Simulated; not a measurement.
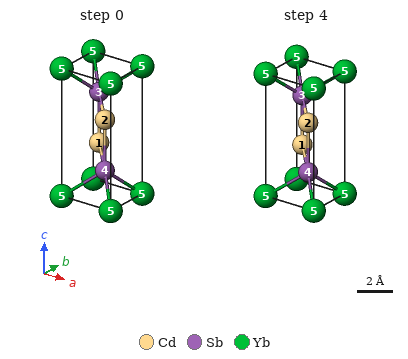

The structure of solid YbCd$_{2}$Sb$_{2}$ (set up in P-3m1) before (left) and after (right) a relaxation, at one scale.

The picture is a ball-and-stick view of the cell of the calculation, seen slightly off an axis.

The calculation used DFT PBEsol, scalar-relativistic, plane waves, PAW. (plane-wave cutoff 420 eV; k-point mesh 9 × 9 × 4; occupations gaussian; smearing width 0.05 eV; no spin polarisation; cell and atoms relaxed; force threshold 0.005 eV/Å; at most 80 steps)

Question: Summarise the run.

Answer: Over 3 accepted moves (4 points after the start) the energy falls by 0.129 eV per cell of the calculation. The largest force component goes from 0.084 to 0.0015 eV/Å. The pressure goes from −3.26 to −0.03 GPa. At 1 point the geometry stayed and the basis and grid were re-selected for the new cell (energy shift of 2.9 meV per cell of the calculation at most each time). The largest moves relative to the cell, 0.031 Å, are those of Sb3 and Sb4. Sb3 goes along +c. Largest moves by element: Sb 0.031 Å, Cd 0.009 Å. Yb stays in place. The drawn cell changes as follows: a = b 4.733 → 4.641 Å (−1.9 %), c 7.629 → 7.319 Å (−4.1 %); the volume changes by −7.8 %. Among the contacts that change: Sb3–Yb5 3.262 → 3.162 Å, Cd1–Sb3 3.039 → 2.956 Å, Cd1–Sb4 2.919 → 2.863 Å. The space group stays P-3m1 (No. 164). Cost: 18 s on 8 threads of Arm Neoverse V2 (shared host), peak memory 0.82 GiB.

Limits of the set-up: 4f states are treated without a Hubbard U.
